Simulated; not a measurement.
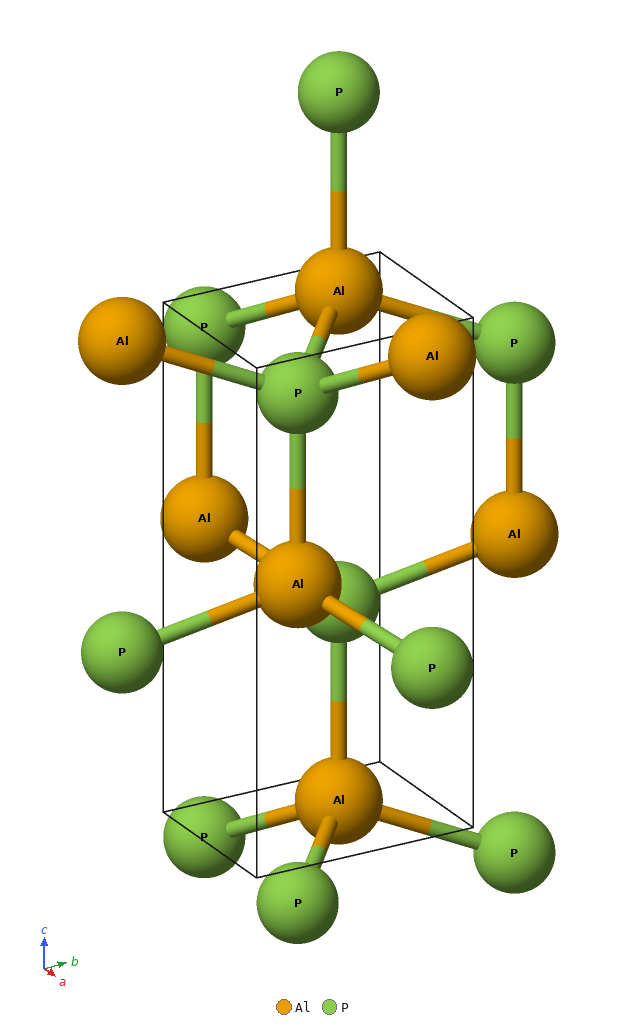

Crystal structure, ball-and-stick style, seen slightly off an axis. Thin lines show the simulation cell, with boundary atoms drawn in all their periodic places. Atoms outside the box are added where they are bonded to one inside.

The run was set up as follows:
```yaml
crystal:
  lattice:
    - [3.8634827889, 0.0, 0.0]
    - [-1.9317413945, 3.3458742423, 0.0]
    - [0.0, 0.0, 6.34144315]
  atoms:
    - { symbol: Al, position: [0.33333333, 0.66666667, 6.9e-05] }
    - { symbol: Al, position: [0.66666667, 0.33333333, 0.500069] }
    - { symbol: P, position: [0.33333333, 0.66666667, 0.389123353] }
    - { symbol: P, position: [0.66666667, 0.33333333, 0.874931] }
basis:
  ecutwfc: 420
kpoints:
  mp_grid: { grid: [9, 9, 4] }
hamiltonian:
  xc: pbesol
scf:
  occupations: { method: gaussian, width: 0.02 }
output:
  forces: true
  stress: true
  eigenvalues: true
  populations: true
```
Run as:
```sh
dft run input.yaml --threads 1 --pin off --max-ram 1331MiB --backend cpu --events-out ev --progress --plain --runs-dir out
```

Electronic-structure method: DFT PBEsol, scalar-relativistic, plane waves, PAW. Parameters: a cutoff energy of 420 eV, k-points on a 9×9×4 grid, Gaussian smearing of 0.02 eV, no spin polarisation.

What does the calculation say: metal or gapped?

A semiconductor at this level, with a gap of 1.80 eV on the k-mesh (the true edges may lie between mesh points, so the gap can be somewhat smaller).

Which way would the volume go on relaxing?

The computed pressure is 0.0 GPa, close to zero. The stress isn't hydrostatic: its largest component is 1.5 GPa in size.

Origin of the cell: a structure listed in the Materials Project. The cell was then strained or its atoms displaced on purpose. A calculation with the program used it as input.

At this level of theory the cell isn't at rest (force components up to 0.9 eV/Å), so its distances can differ from those at equilibrium, the more so the softer the solid.

Timing: the PBEsol single point behind this (4 atoms in its input) took 10 s of wall time on one thread (processor not recorded). The program was a development build.
